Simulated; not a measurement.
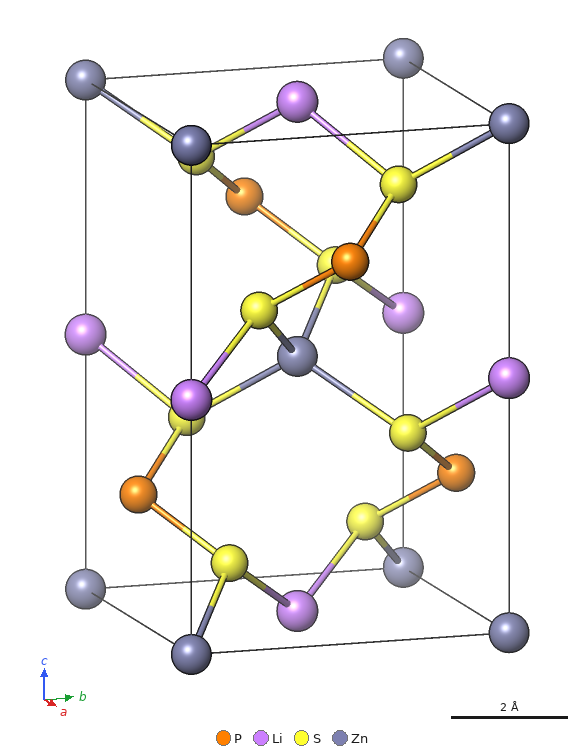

The figure gives a ball-and-stick picture of the atoms, viewed slightly off an axis. Atoms at the boundary of the conventional unit cell (the box) are drawn once for each face, edge or corner they touch. Cell: a = 5.79 Å, b = 5.79 Å, c = 9.00 Å, α = 90.00°, β = 90.00°, γ = 90.00°.

Where the cell comes from: a structure as deposited in the Crystallography Open Database, scaled to 102.9 % of the listed volume. No relaxation was applied. An electronic-structure calculation with the program was run on it.

In words:

Answer. The structure is one of LiZnPS₄. Its lattice is body-centred tetragonal, its space group I-4 (No. 82). With Z = 2, the cell contains 2 Li, 2 Zn, 2 P, 8 S. Around each P lie four S in a distorted tetrahedral arrangement at about 2.1 Å. The coordination shell of Li holds four S in a distorted tetrahedral arrangement at about 2.4 Å. Each S atom is coordinated by one P, one Li and one Zn in a trigonal pyramidal arrangement (about 2.1 Å to P, 2.4 Å to Li, 2.4 Å to Zn). About every Zn there are four S in a distorted tetrahedral arrangement at about 2.4 Å. The bonds build a three-dimensional framework.

Run with an electronic-structure code, DFT, PAW plane waves, r2SCAN and these settings: plane-wave cutoff 500 eV, k-points about 0.23 Å⁻¹ apart, Fermi-Dirac smearing of 0.022 eV, no spin polarisation.

Does it come out as a metal, or with a gap?

Answer. An insulator at this level, with a gap of 3.01 eV on the k-mesh.

Predict the Bader charges.

Answer. Li +0.89 e; Zn +0.98 e; P +1.48 e; S -0.84 e.

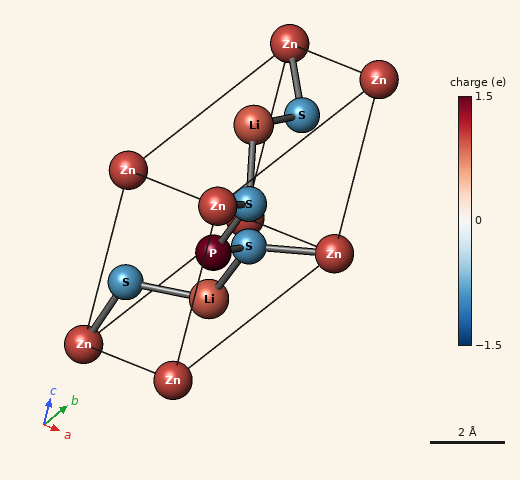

The atoms coloured by those charges. The run's cell of 7 atoms is drawn, so axes and origin can differ from the first picture.

Do the forces and the stress vanish for this geometry?

Answer. No. The largest force is 0.24 eV/Å, on S. The pressure is -1.2 GPa, so the cell would contract.

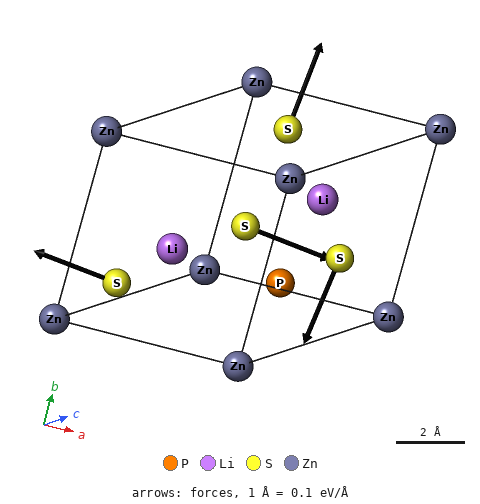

The forces as arrows. The run's cell of 7 atoms is drawn, so axes and origin can differ from the first picture.

Run time: the run behind this (7 atoms in its input) took 2.3 min on one thread (processor not recorded). The program was a development build.
